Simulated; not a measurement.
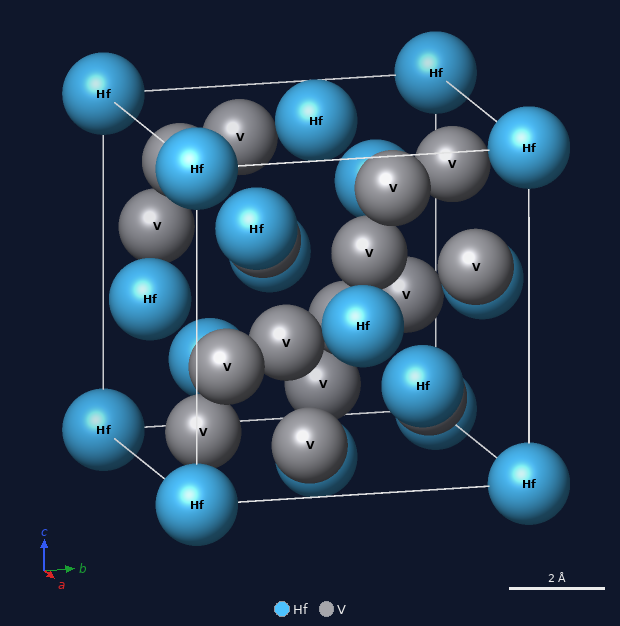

Shown here is a spheres-only view of the crystal, taken slightly off an axis. The frame is the conventional unit cell; atoms at its boundary are shown with their periodic copies.

HfV₂, cubic Laves phase (C15, MgCu₂ type), space group Fd-3m (No. 227), a = 7.319 Å, b = 7.319 Å, c = 7.319 Å, α = 90.00°, β = 90.00°, γ = 90.00°. It derives from a structure as deposited in the Crystallography Open Database. Earlier steps of the study, as a rule a relaxation of our own, may have changed the cell and positions, so they can lie some per cent off the listed ones. It was run through an electronic-structure code as a DFT input.

This one geometry was computed with an electronic-structure code (DFT, plane waves, PAW) at four levels of theory: PBE, LDA, PBEsol and PBE with spin-orbit coupling.

Which level gives the highest pressure at this volume, and what does that say about its equilibrium volume?

Answer. Highest: PBE (-0.2 GPa) and PBE with spin-orbit coupling (-0.6 GPa), which points to the largest equilibrium volume. Lowest, with the smallest volume: LDA (-11.3 GPa). Levels within 0.5 GPa of each other can't be told apart.

How does the band gap change with the level of theory?

Answer. All levels give a metal.

Collect the results in a table.

Answer.
| level | cutoff (eV) | k-mesh of the run's cell | gap (eV) | pressure (GPa) |
| --- | --- | --- | --- | --- |
| PBE | 420 | 8×8×8 | metal | -0.2 |
| LDA | 420 | 8×8×8 | metal | -11.3 |
| PBEsol | 420 | 8×8×8 | metal | -6.0 |
| PBE with spin-orbit coupling | 420 | 8×8×8 | metal | -0.6 |

Gaps are taken on the k-mesh, the band path or extra points of each run.

Wall times with 6 atoms in the input: PBE single point, 2.8 s; PBEsol single point, 8.4 s; LDA single point, 10 s; PBE single point with spin-orbit coupling, 4.7 min. They ran on 4 threads of Arm Neoverse V2. Launch command: `dft run input.yaml --threads 4 --pin off --max-ram 7168MiB --backend cpu --events-out ev --progress --plain --runs-dir out`. Each time covers all that its run computed. The hosts were shared, and the program was a development build.
